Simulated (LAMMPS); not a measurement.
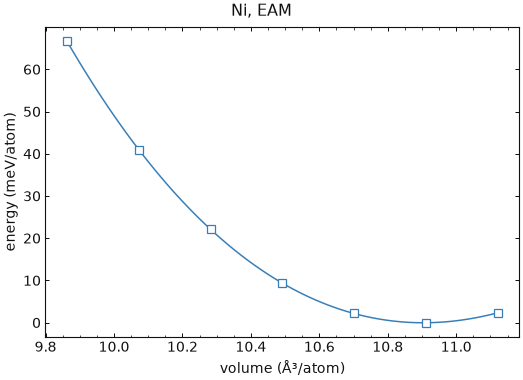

Plotted: energy against volume for Ni, space group Fm-3m (No. 225).

The given structure:
```cif
data_structure
_symmetry_space_group_name_H-M 'P 1'
_symmetry_Int_Tables_number 1
_cell_length_a 2.4573
_cell_length_b 2.4573
_cell_length_c 2.4573
_cell_angle_alpha 60.000
_cell_angle_beta 60.000
_cell_angle_gamma 60.000
_cell_volume 10.49
loop_
_atom_site_label
_atom_site_type_symbol
_atom_site_fract_x
_atom_site_fract_y
_atom_site_fract_z
_atom_site_occupancy
Ni1 Ni 0.00000 0.00000 0.00000 1
```

How it was computed, with LAMMPS 22 Jul 2025 update 4: interatomic potential or force field; energies at scaled volumes of the given cell, shape and fractions fixed unless a setting frees them, counted from the fit's minimum, third-order Birch-Murnaghan fit.

method EAM; potentials Ni_u3.eam.

From this curve and the settings, what does the calculation give for the pressure at the same points?

The pressure falls from 22.36 GPa at volume 9.86 Å³/atom to −3.43 GPa at 11.12 Å³/atom, and changes sign near 10.90 Å³/atom.

```json
{"volume (Å³/atom)": "9.86", "pressure (GPa)": "22.36"}
{"volume (Å³/atom)": "10.07", "pressure (GPa)": "16.91"}
{"volume (Å³/atom)": "10.28", "pressure (GPa)": "11.99"}
{"volume (Å³/atom)": "10.49", "pressure (GPa)": "7.54"}
{"volume (Å³/atom)": "10.70", "pressure (GPa)": "3.51"}
{"volume (Å³/atom)": "10.91", "pressure (GPa)": "-0.13"}
{"volume (Å³/atom)": "11.12", "pressure (GPa)": "-3.43"}
```

Timing: the LAMMPS run behind this needed 0.12 s of wall time on one thread of Arm Neoverse N1. The command was `lmp -in in.lammps -log none -nocite`. The host was shared with other jobs, which can slow a run.
